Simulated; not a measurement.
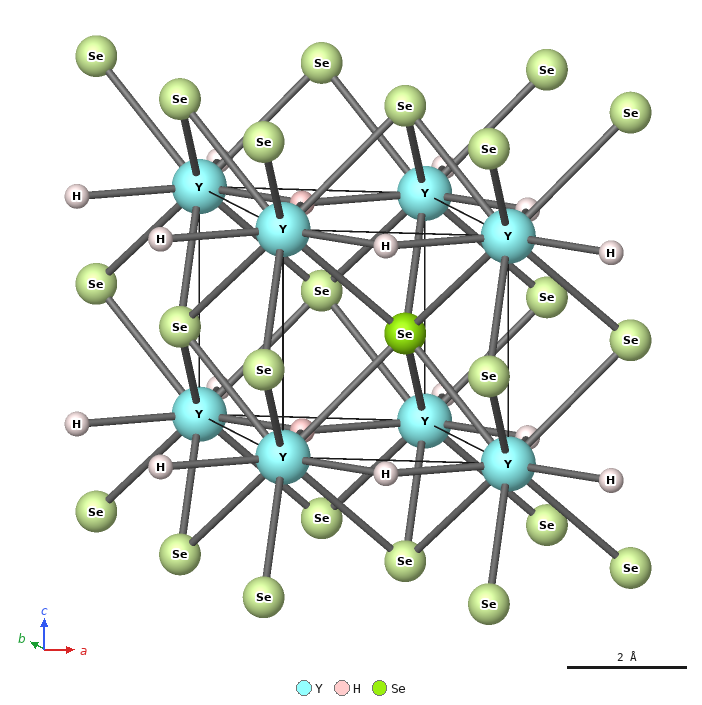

An orthographic ball-and-stick view of the structure, slightly off an axis. The wireframe shows the conventional unit cell. The first bonded neighbours in the surrounding cells are also shown, in fainter colours.

YHSe, space group P-6m2 (No. 187), a = 3.839 Å, b = 3.839 Å, c = 3.919 Å, α = 90.00°, β = 90.00°, γ = 120.00°. The structure comes from a structure listed in the Materials Project. Earlier steps of the study may have refined or changed the cell and positions. A calculation with the program used it as input.

This one geometry was computed with an electronic-structure code (DFT, plane waves, PAW) at six levels of theory: PBE with spin-orbit coupling, PBE, PBE0, r2SCAN, Hartree-Fock and dielectric-dependent PBE0 (fraction 1/eps_inf of PBE). It was relaxed beforehand with r2SCAN.

Question: Which level gives the highest pressure at this volume, and what does that say about its equilibrium volume?

Answer: Highest: Hartree-Fock (8.6 GPa), which points to the largest equilibrium volume. Lowest, with the smallest volume: PBE0 (-0.8 GPa). Levels within 0.5 GPa of each other can't be told apart.

Question: How does the band gap change with the level of theory?

Answer: PBE with spin-orbit coupling: a gap of 1.55 eV, indirect; PBE: a gap of 1.56 eV, indirect; r2SCAN: a gap of 2.07 eV, indirect; dielectric-dependent PBE0 (fraction 1/eps_inf of PBE): a gap of 2.17 eV, indirect; PBE0: a gap of 2.94 eV, indirect; Hartree-Fock: a gap of 8.33 eV, indirect.

Question: Collect the results in a table.

Answer:
| level | cutoff (eV) | k-mesh of the run's cell | gap (eV) | pressure (GPa) |
| --- | --- | --- | --- | --- |
| PBE with spin-orbit coupling | 420 | 12×12×6 | 1.55 | 0.2 |
| PBE | 420 | 12×12×6 | 1.56 | 0.2 |
| PBE0 | 420 | 6×6×4 | 2.94 | -0.8 |
| r2SCAN | 500 | 12×12×6 | 2.07 | 0.0 |
| Hartree-Fock | 420 | 6×6×4 | 8.33 | 8.6 |
| dielectric-dependent PBE0 (fraction 1/eps_inf of PBE) | 420 | 6×6×4 | 2.17 | -0.3 |

Gaps are taken on the k-mesh, the band path or extra points of each run.

Time and hardware: 6 timed runs behind this (inputs of 3 atoms) needed 9.2 s to 3.1 min of wall time each (median 66 s), on 2 threads of Arm Neoverse N1. Among them: PBE band structure, 9.2 s; r2SCAN single point, 18 s; PBE0 single point, 97 s. Launch command: `dft run input.yaml --threads 2 --pin off --max-ram 2211MiB --backend cpu --events-out ev --progress --plain --runs-dir out`. The times give a sense of scale, and aren't a controlled comparison. The hosts were shared, so the times are rough. The program was a development build.
